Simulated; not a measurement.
**Energy of WTe2 along a shift of atoms along one path**

System: WTe2 (Pmn2₁, 6 atoms in the cell).
Method: DFT LDA, scalar-relativistic, plane waves, PAW, PAW set soft_1, no spin polarisation.

The 7 runs differ only in the geometry, by a shift of atoms along one path in a fixed cell. The shift s is measured from run 4: W5 moves along the Cartesian direction (0.00, 1.00, 0.00), and Te1, Te2, Te3, Te4 and W6 with it in fixed proportion. The structure derives from a Materials Project entry.

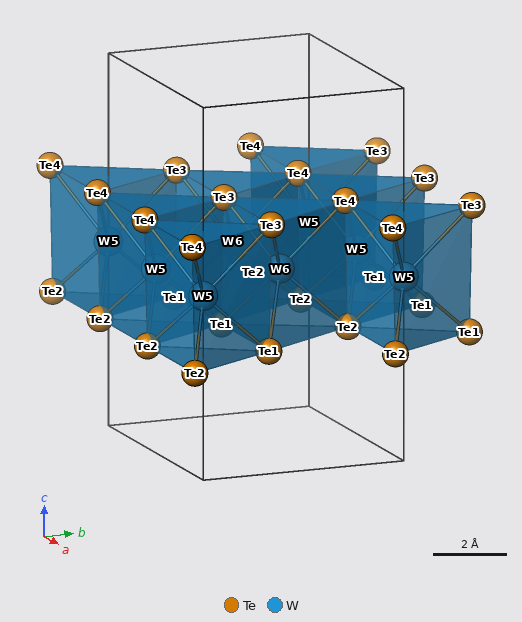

Figure 1. The structure of run 4 (polyhedral view of the 2 × 1 repeat of the cell, with the vacuum cut short, seen slightly off an axis; polyhedra are completed across the faces of the cell; atoms are numbered from 1 in the order of the input). An atom can appear more than once, as a periodic image.

### Input of run 4
```yaml
crystal:
  lattice:
    - [3.4712665826, 0.0, 0.0]
    - [0.0, 6.0124100876, 0.0]
    - [0.0, 0.0, 17.383357763]
  atoms:
    - { symbol: Te, position: [0.0, 0.3269596603, 0.8954286739] }
    - { symbol: Te, position: [0.5, 0.8397070063, 0.8972479089] }
    - { symbol: Te, position: [0.0, 0.3397070063, 0.1027520911] }
    - { symbol: Te, position: [0.5, 0.8269596603, 0.1045713261] }
    - { symbol: W, position: [0.0, 0.0, -0.0034515771] }
    - { symbol: W, position: [0.5, 0.5, 0.0034515771] }
basis:
  ecutwfc: 420
kpoints:
  mp_grid: { grid: [8, 6, 2] }
hamiltonian:
  xc: lda
  pseudopotentials: { kind: paw, paw: { folder: soft_1 } }
scf:
  occupations: { method: gaussian, width: 0.05 }
output:
  forces: true
  stress: true
  eigenvalues: true
```

Command:
```bash
dft run input.yaml --threads 2 --pin off --max-ram 4096MiB --backend cpu --events-out ev --progress --plain --runs-dir out
```

Run 5 differs from it as follows:
```diff
-    - { symbol: Te, position: [0.0, 0.3269596603, 0.8954286739] }
-    - { symbol: Te, position: [0.5, 0.8397070063, 0.8972479089] }
-    - { symbol: Te, position: [0.0, 0.3397070063, 0.1027520911] }
-    - { symbol: Te, position: [0.5, 0.8269596603, 0.1045713261] }
-    - { symbol: W, position: [0.0, 0.0, -0.0034515771] }
-    - { symbol: W, position: [0.5, 0.5, 0.0034515771] }
+    - { symbol: Te, position: [0.0, 0.3230417138, 0.8954252476] }
+    - { symbol: Te, position: [0.5, 0.8357890598, 0.8972444826] }
+    - { symbol: Te, position: [0.0, 0.3357890598, 0.1027555174] }
+    - { symbol: Te, position: [0.5, 0.8230417138, 0.1045747524] }
+    - { symbol: W, position: [0.0, 0.0054387508, -0.0034515771] }
+    - { symbol: W, position: [0.5, 0.5054387508, 0.0034515771] }
```

### Results, with one run withheld

| run | shift s of W5 (Å) | free energy per atom, from the lowest run given (meV) | pressure (GPa) | gap on the mesh (eV) | force along the path (eV/Å) |
| --- | --- | --- | --- | --- | --- |
| 1 | −0.0980 | 73.13 | 0.68 | 1.23 | 8.568 |
| 2 | −0.0653 | 33.49 | 0.46 | 1.27 | 5.941 |
| 3 | −0.0327 | 8.81 | 0.32 | 1.30 | 3.111 |
| 4 | 0.0000 | 0.00 | 0.27 | 1.31 | 0.098 |
| 5 | 0.0327 | ? | ? | ? | ? |
| 6 | 0.0653 | 33.44 | 0.48 | 1.23 | −6.321 |
| 7 | 0.0980 | 77.03 | 0.75 | 1.18 | −9.688 |

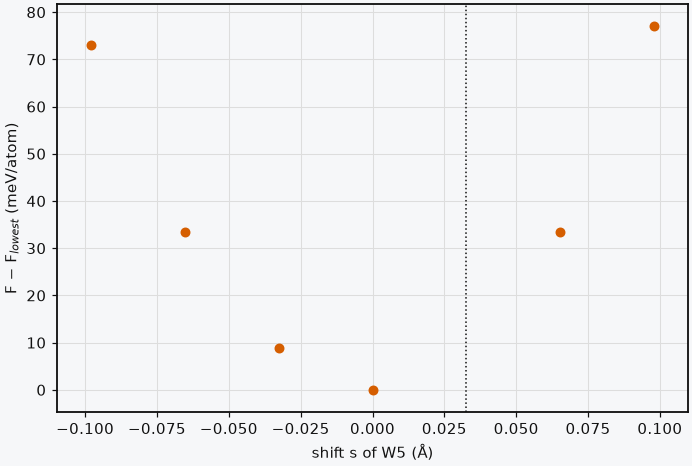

Figure 2. Free energy per atom of the runs given; the dotted line marks run 5.

Fit the runs given and predict run 5.

A cubic polynomial in the coordinate, fitted to the 6 runs given, misses them by at most 0.08 meV per atom. With x = s + 0.0055, it reads F = 0.39525 − 101.97 x + 7751.5 x² + 3774 x³ (meV per atom). At run 5 it gives 8.02 meV per atom, and the run itself gives 8.01. The slope of the fit gives a force −dF/ds of −3.041 eV/Å along the path (summed over the atoms that move), and the printed forces give −3.058 eV/Å. The fit has its minimum at s = 0.0010 Å. The gap on the mesh lies between 1.18 eV (run 7) and 1.31 eV (run 4); run 5 has 1.27 eV. These are gaps of this functional on this mesh, which can miss the band edges; they aren't the measured gap.

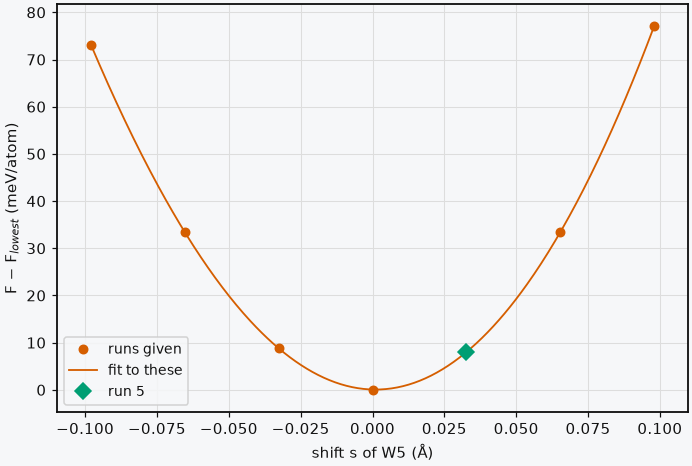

Figure 3. The fit and the withheld run.

### Output, shortened to warnings, some set-up lines, iterations and results (run 5)
```
Warning: [file] the record states the generating functional pbe (its physics header spells it `PBE`), which answers neither for hamiltonian.xc's functional nor for the lda family's — results may be inconsistent (PPs are generated against a specific XC)
Warning: [file] the record states the generating functional pbe (its physics header spells it `PBE`), which answers neither for hamiltonian.xc's functional nor for the lda family's — results may be inconsistent (PPs are generated against a specific XC)
Basis set: ecut = 420 eV, 7105 PW (Γ)
Symmetry: 4 space group operations
k-points: 40 of 96 (time reversal used)
Initial density: superposition of atomic densities (neutral atoms: chi_scale 0, normalization atom)
[...]
SCF iter   1: F=—  HF=-47571.638416 eV  |F-HF|=—  |Δ(HF+E_count)|=         —  Δρ=2.01e-2  dr2=6.40e0  ethr=3.10e-3  ⟨swp⟩=11.7  Hψ=10888  notcnv=0  defer=1
SCF iter   2: F=—  HF=-47570.850775 eV  |F-HF|=—  |Δ(HF+E_count)|=   7.88e-1  Δρ=1.67e-2  dr2=2.06e0  ethr=3.10e-3  ⟨swp⟩=3.0  Hψ=3626  notcnv=0  defer=136
SCF iter   3: F=—  HF=-47570.552925 eV  |F-HF|=—  |Δ(HF+E_count)|=   2.98e-1  Δρ=6.44e-3  dr2=3.07e-1  ethr=2.24e-3  ⟨swp⟩=2.9  Hψ=2925  notcnv=0  defer=136
SCF iter   4: F=—  HF=-47570.485103 eV  |F-HF|=—  |Δ(HF+E_count)|=   6.78e-2  Δρ=1.93e-3  dr2=1.82e-2  ethr=3.34e-4  ⟨swp⟩=2.1  Hψ=3442  notcnv=0  defer=110
SCF iter   5: F=—  HF=-47570.481137 eV  |F-HF|=—  |Δ(HF+E_count)|=   3.97e-3  Δρ=4.14e-4  dr2=1.13e-3  ethr=1.98e-5  ⟨swp⟩=2.0  Hψ=2769  notcnv=0  defer=70
SCF iter   6: F=—  HF=-47570.481128 eV  |F-HF|=—  |Δ(HF+E_count)|=   8.99e-6  Δρ=6.24e-5  dr2=4.33e-5  ethr=1.23e-6  ⟨swp⟩=2.0  Hψ=2712  notcnv=0  defer=70
SCF iter   7: F=—  HF=-47570.481136 eV  |F-HF|=—  |Δ(HF+E_count)|=   7.64e-6  Δρ=1.92e-5  dr2=4.23e-6  ethr=4.71e-8  ⟨swp⟩=2.8  Hψ=4096  notcnv=0  defer=70
SCF iter   8: F=—  HF=-47570.481136 eV  |F-HF|=—  |Δ(HF+E_count)|=   8.48e-8  Δρ=6.45e-6  dr2=2.55e-7  ethr=4.60e-9  ⟨swp⟩=2.0  Hψ=3619  notcnv=0  defer=70
SCF iter   9: F=-47570.481136 eV  HF=-47570.481136 eV  |F-HF|=1.46e-11  |Δ(HF+E_count)|=   1.60e-8  Δρ=1.77e-6  dr2=2.15e-8  ethr=1.09e-10  ⟨swp⟩=13.2  Hψ=10974  notcnv=0
SCF 1 converged in 9 iterations: F = -47570.481136 eV  dr2 = 2.15e-8
SCF converged after 9 iterations
Free energy (F): -47570.481136 eV
Harris-Foulkes:  -47570.481136 eV  (|F-HF|=1.46e-11)
Internal energy: -47570.481136 eV  (E = F + TS)
E sigma→0 (E₀):  -47570.481136 eV
Fermi energy:    2.821738 eV
--- Per-component energies (eV) ---
  E_band       = -2170.987991
  E_kinetic    = 1547.704860
  E_local      = -56722.527089  (includes V_loc(G=0)·N_el)
  E_nonlocal   = 251.575136
  E_hartree    = 27782.593280
  E_xc         = -1021.581921
  E_vxc        = -875.963094  (∫ρ·V_xc dr)
  E_paw        = -34729.524831  (= ΣΔE_a)
  E_vpaw       = -1936.956834  (= ΣTr[D̂ρ^β])
  E_aug_tail   = 0.000593  (compensation charges beyond the density's cutoff)
  E_ewald      = 15317.997769
  E_core_change = 3.281067  (= ΣΔE_core)
  E_smearing   = -0.000000  (= −TS)
  E_closure    = 0.000000  (closes the sum)
  Σ components = -47570.481136   (vs F -47570.481136, Δ=0.00e0)
--- Forces (eV/Å), atoms counted from 1 ---
  atom   1  Te     0.00000000     1.34665502     0.07743613
  atom   2  Te     0.00000000    -0.45742230    -0.39423402
  atom   3  Te     0.00000000    -0.45742230     0.39423402
  atom   4  Te     0.00000000     1.34665502    -0.07743613
  atom   5  W      0.00000000    -0.88923059     1.93521950
  atom   6  W      0.00000000    -0.88923059    -1.93521950
  max |Σ_I F_I| component: 4.26e-6 eV/Å
--- Stress (GPa, compression-positive) ---
       -0.102536       0.000000       0.000000
        0.000000       0.673635       0.000000
        0.000000       0.000000       0.394892
  P = ⅓ Tr σ = 0.3220 GPa (3.220 kbar)
```

Warnings of the run: the PAW datasets were made with another functional. Spin–orbit coupling is left out, which matters for W.

Time and hardware: 7 timed runs behind this (LDA single point; inputs of 6 atoms) needed 56 to 58 s of wall time each (median 58 s), on 2 threads of Arm Neoverse N1. The hosts were shared with other jobs. The program was a development build.
